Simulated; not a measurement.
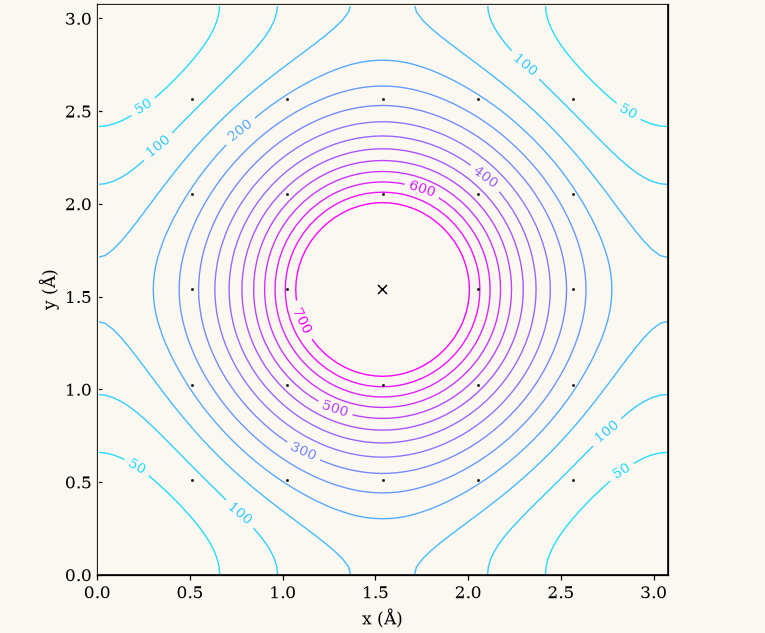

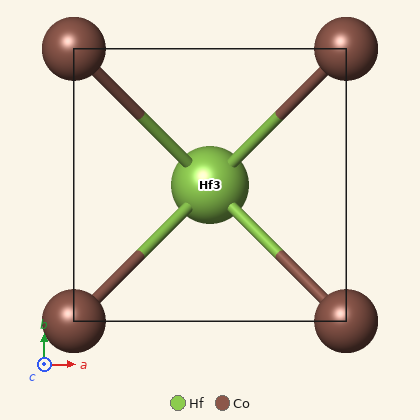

Energy landscape of HfCo (Pm-3m, No. 221; 6 atoms in the cell). 
- Gamma surface: rigid slide across a plane, one fault a cell; the plane is (1 0 0) of the conventional cell, and the faces at the cut hold Co and Hf.
- Places are given modulo a cell vector. The map is drawn in real space over the plane of the slide.
- Nothing is relaxed (rigid halves, spacing across the cut fixed).
- The grid has 6 × 6 points; 9 points were computed and 26 follow by symmetry. At 1 point there is no value (left out of the scan, as a rule where atoms come close).
- All energies are given in meV/Å² relative to the lowest grid point.
- The runs have no spin polarisation; a magnetic state may lie lower.
- Computed with DFT LDA, scalar-relativistic, plane waves, PAW. Settings: cutoff 520 eV, k-mesh 14×14×5 in the order of the run's cell vectors, gaussian smearing 0.15 eV, no spin polarisation.

The picture shows contour lines labelled in meV/Å² (none above 700), crosses at grid points without a value, dots at the grid points, the outline of one cell of the plane. Between grid points the surface is interpolated. The second picture is the structure at the lowest point

**Summarise what can be read from the map.**

The lowest grid point is at (0/6, 0/6) of the cell vectors. No other kind of well shows on this grid. The highest grid point, (2/6, 3/6) of the cell vectors, lies 661 meV/Å² above the lowest. On the interpolated surface the easiest way out of the lowest well to its copy in the next cell or period passes a barrier of about 156 meV/Å².

The values on the grid:

```csv
"slide along a2 ↓, slide along a1 →",0/6,1/6,2/6,3/6,4/6,5/6
5/6,30,85,210,283,210,85
4/6,109,210,474,661,474,210
3/6,156,283,661,–,661,283
2/6,109,210,474,661,474,210
1/6,30,85,210,283,210,85
0/6,0,30,109,156,109,30
```

Each point was launched as `dft run input.yaml --threads 4 --pin off --max-ram 8192MiB --backend cpu --events-out ev --progress --plain --runs-dir out`. Time for the 9 points that were run: 27 min on 4 threads of Arm Neoverse N1, with other jobs on the host.
